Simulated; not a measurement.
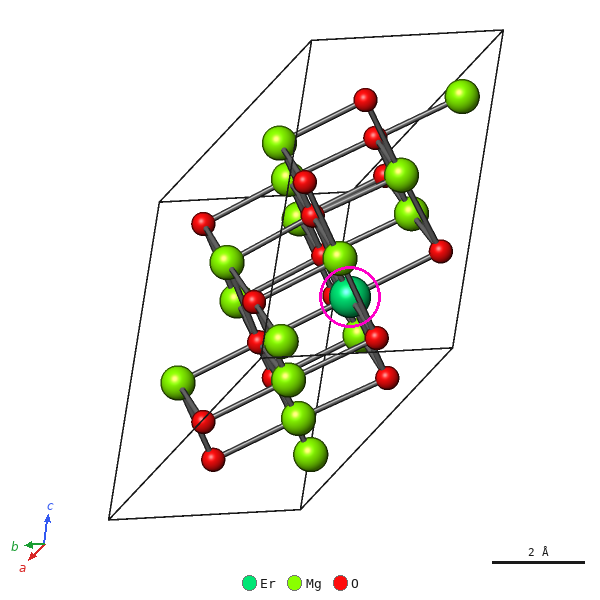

The crystal in a ball-and-stick representation, seen from a general direction. The parallelepiped is the supercell. The host is MgO, in a cell of 32 sites, and the cell is neutral. A ring marks the defect's site.

Which defect is modelled here, and what are its neighbours?

Answer. Erbium on a magnesium site (a substitutional impurity). It is bonded to six O in an octahedral arrangement at about 2.2 Å.

The atoms were relaxed in the host's cell with DFT PBEsol, scalar-relativistic, plane waves, PAW.

Timing: the PBEsol relaxation behind this (32 atoms in its input) took 38 s of wall time on 8 threads of Arm Neoverse V2, with a peak memory of 1.2 GiB. The machine was shared, so the time is rough. The program was a development build.
